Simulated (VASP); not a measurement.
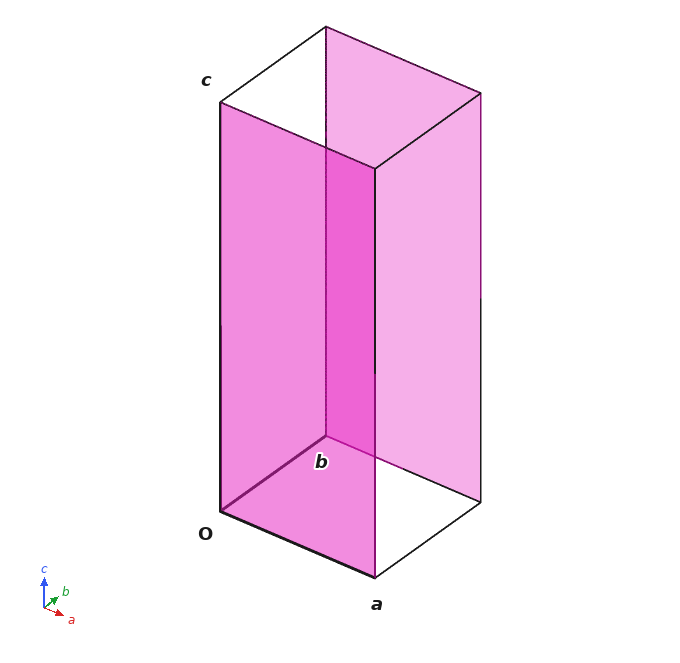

For InAs, coordinates from a relaxation with VASP 6.6.1, VASP Kohn-Sham DFT of a periodic cell, revPBE with D3(BJ), VASP PAW PBE potentials, recommended: every member of one family of equally spaced planes, hx + ky + lz = a whole number, that cuts the unit cell is shaded (one member passes through the origin O). The drawing is computed from the coordinates (standard cell, symmetry found to 0.002 Å).

a = 4.298 Å, b = 4.298 Å, c = 7.070 Å, α = 90.00°, β = 90.00°, γ = 120.00°.

Index the planes.

Answer. (0 1 0), in four indices (0 1 −1 0); the opposite sign names the same planes. The member next to the origin meets the axes a never, b at 1, c never.

What is the spacing?

Answer. d = 3.722 Å.

The space group is P6_3mc, No. 186. How many reflections hkl are equivalent to this one (itself included), and does it occur?

Answer. 6 reflections are equivalent in the Laue class 6/mmm. The space group allows the reflection.

Time and hardware: the revPBE+D3(BJ) cell relaxation behind this (4 atoms in its input) took 2.5 min (wall time) on one MPI rank of AMD EPYC 9R45 (Zen 5). The command was `mpirun -np 1 vasp_std > vasp.out`. The host was shared with other jobs, which can slow a run.
